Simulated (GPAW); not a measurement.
System: wurtzite AlN, space group P6_3mc (No. 186), 4 atoms in the cell.

```
Al N
1.0
     3.11300    0.00000    0.00000
    -1.55650    2.69594    0.00000
     0.00000    0.00000    4.98100
Al N
2 2
Direct
  0.66667 0.33333 0.50000
  0.33333 0.66667 0.00000
  0.66667 0.33333 0.88000
  0.33333 0.66667 0.38000
```

Level of theory: vdW-DF2, GPAW PAW data sets (gpaw-data 1.2.1), no spin polarisation, no spin-orbit coupling, 7×7×4 k mesh, 800 eV cutoff, Fermi-Dirac smearing of 0.05 eV; code GPAW.

What does the calculation give for the electronic structure? The path is Γ–M–K–Γ–A–L–H–A|L–M|K–H.

The bands leave a gap. The gap along this path is 4.69 eV and direct: both edges lie at Γ. The top valence level at Γ is a single band, not degenerate (spin aside). The next level lies only 0.17 eV lower. The direct gaps are 4.69 eV at Γ, 7.10 eV at L and 7.34 eV at A.

The PAW data sets were made with another functional. LDA, GGA and most meta-GGA functionals understate gaps.

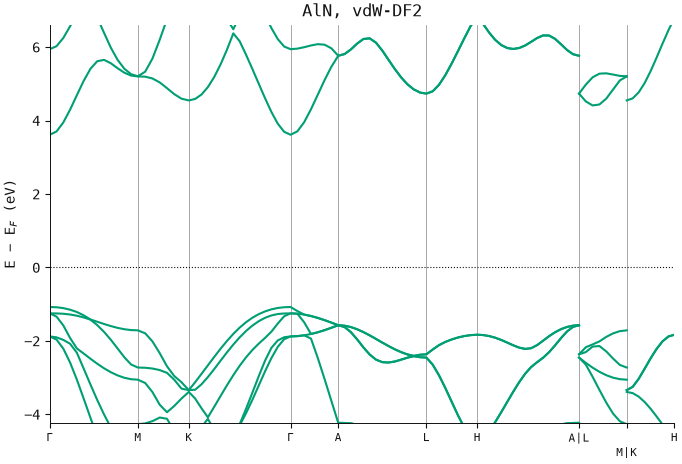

Band structure. Energies are counted from the Fermi level.

Run time: the vdW-DF2 band structure behind this (4 atoms in its input) took 37 s of wall time on one thread of Intel Xeon 6975P-C (Granite Rapids). The host was shared with other jobs.
